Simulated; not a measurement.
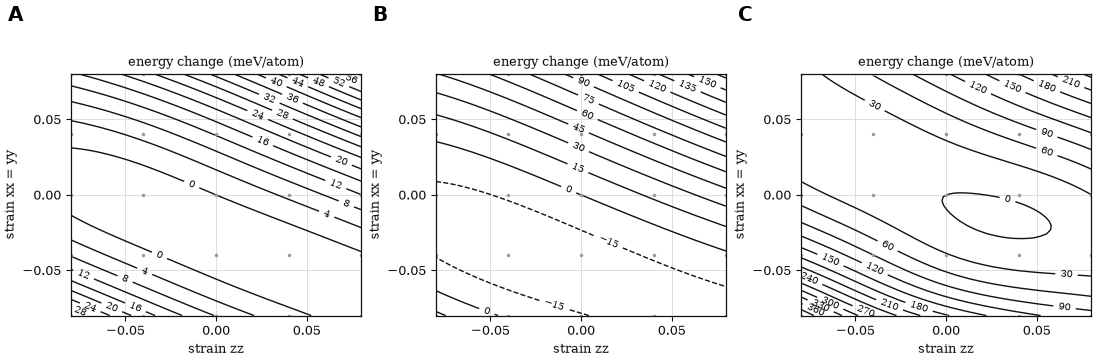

Each panel shows the map of the energy change over strain zz and strain xx = yy for one of these solids: Li, Im-3m (No. 229), 21.4 Å³/atom; Sb, P6_3/mmc (No. 194), 26.2 Å³/atom; Sr, Im-3m (No. 229), 57.0 Å³/atom.

Method: biaxial strain in the xy plane and strain along z of a crystal, fractional coordinates fixed, by plane-wave density functional theory with PAW datasets, free energies less that of the undisturbed cell, pressure positive in compression. Level: PBEsol, no spin polarisation.

### Which panel belongs to which solid?

A is Li (energy change from −2.71 meV/atom to 60.57 meV/atom); B is Sr (energy change from −22 meV/atom to 170 meV/atom); C is Sb (energy change from 0 meV/atom to 421 meV/atom).

For Li, limits of the calculation: reference crystal is not relaxed.

For Sb, limits of the calculation: reference crystal is not relaxed.

For Sr, limits of the calculation: reference crystal is not relaxed.

Cost: 75 of the runs behind this (PBEsol single point) took 1.8 to 17 s of wall time each (median 9.1 s), on one thread of various Arm Neoverse processors. The hosts were shared, so the times are rough. The program was a development build.
